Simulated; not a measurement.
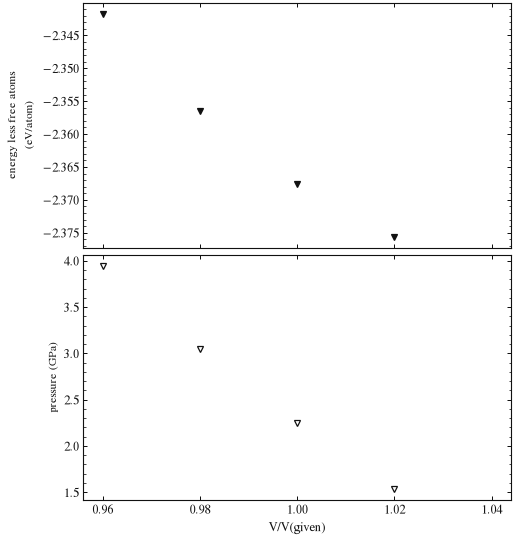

Plotted: energy less free atoms and pressure against V/V(given) for AgI, space group F-43m (No. 216).

Cell as given: a = 4.577 Å, b = 4.577 Å, c = 4.577 Å, α = 60.00°, β = 60.00°, γ = 60.00°; 2 atoms.

Method: periodic Kohn-Sham DFT of a crystal at fixed atoms, scaled to the stated factor times the given cell; pressure positive in compression, energy less spherical unpolarised free atoms. Level: PBE.

- method: all-electron LAPW
- relativity: scalar
- k mesh: 7×7×7
- occupations: Fermi–Dirac
- smearing width: 0.01 eV
- basis error target: 0.5 (meV/atom)
- nucleus: Gaussian

V(given) is 33.90 Å³/atom.

The point at V/V(given) 1.04 is left out of the plot. What does the calculation give there?

```csv
V/V(given),energy less free atoms (eV/atom),pressure (GPa)
1.04,-2.3808,0.910
```

Note: no spin-orbit coupling on heavy atoms; the volumes run don't bracket the minimum of the energy, so any equilibrium value is extrapolated.

Time and hardware: 5 timed runs behind this (inputs of 2 atoms) took 14 to 31 s of wall time each (median 16 s), on one thread of Intel Xeon Platinum 8259CL (Skylake/Cascade Lake). The hosts were shared, so the times are rough. The program was a development build.
